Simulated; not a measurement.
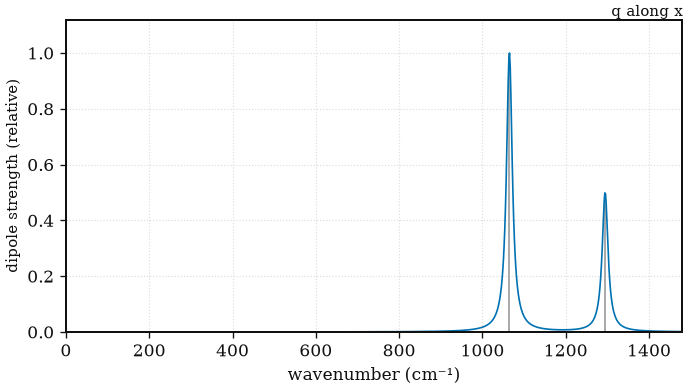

The picture above shows the polar optical modes, transverse and longitudinal, approaching the zone centre along x. Lines are broadened by Lorentzians of 17 cm⁻¹ full width; the spectrum is scaled to its strongest line.

Calculation: optical phonons of an insulator on the approach to the zone centre along x, y and z with the field of polar modes, imaginary frequencies are negative; plane waves with PAW datasets. Level: LDA, no spin polarisation.

**For which of these solids was it computed?**
A. BN, F-43m (No. 216), 5.8 Å³/atom
B. NaH, Fm-3m (No. 225), 12.5 Å³/atom
C. NaCl, Fm-3m (No. 225), 19.8 Å³/atom

A, BN: strongest line at 1064.7, highest clear line at 1294.5 cm⁻¹. The others give: NaCl, strongest line at 201.7, highest clear line at 279.2 cm⁻¹; NaH, strongest line at 596.5, highest clear line at 942.9 cm⁻¹.

Run times: 3 timed runs behind this (LDA phonon) needed 20 to 22 s of wall time each, on one thread of Arm Neoverse N1. The hosts were shared, so the times are rough. The program was a development build.
